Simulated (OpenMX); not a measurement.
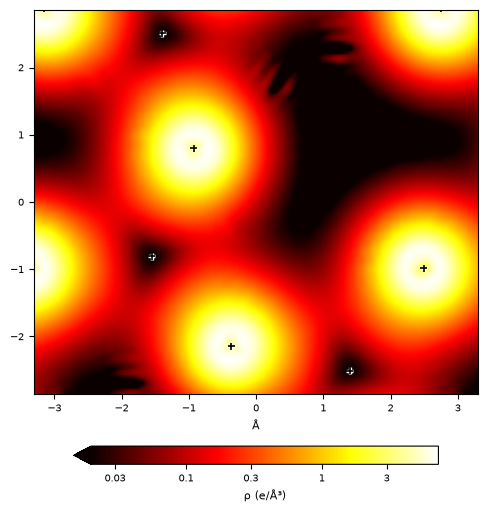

The valence electron density on a plane through atoms (crosses mark nuclei in the plane).

Level of theory: OpenMX, Kohn-Sham DFT of a periodic cell, PBE, OpenMX 2013 PBE set.

Candidates:
A. WS$_{2}$ (slab), a = 3.16 Å, b = 3.16 Å, c = 24.29 Å, α = 90.00°, β = 90.00°, γ = 120.00°. Not relaxed (largest force component 0.9 eV/Å).
B. Al$_{2}$O$_{3}$, a = 5.15 Å, b = 5.28 Å, c = 5.28 Å, α = 65.83°, β = 69.08°, γ = 69.08°. Space group P1; a structure from a database of computed crystals, not necessarily the ambient phase; changed on purpose from its base cell (atoms moved at random by about 0.05 A); not relaxed (largest force 1.5 eV/Å).
C. TiS$_{2}$, a = 3.41 Å, b = 3.41 Å, c = 5.70 Å, α = 90.00°, β = 90.00°, γ = 120.00°. Space group P-3m1.

Question: Which system is this?

Answer: Candidate B: Al$_{2}$O$_{3}$ on the (111) plane of the conventional cell, which holds Al and O. Al–O (1.72 Å): the density is about 0.77 e/Å³ at the midpoint. Al–O (1.78 Å): ρ at the midpoint is about 0.7 e/Å³.

Wall times: PBE band structure (3 atoms), 3.5 min; PBE single point (2 runs, 6 to 10 atoms), 6.8 to 11 min each. They ran on one thread of various Arm Neoverse and Intel Xeon processors. Launch command of the longest: `openmx WS2.dat -nt 1 > WS2.std`. This isn't a like-for-like benchmark. The hosts were shared, so the times are rough.
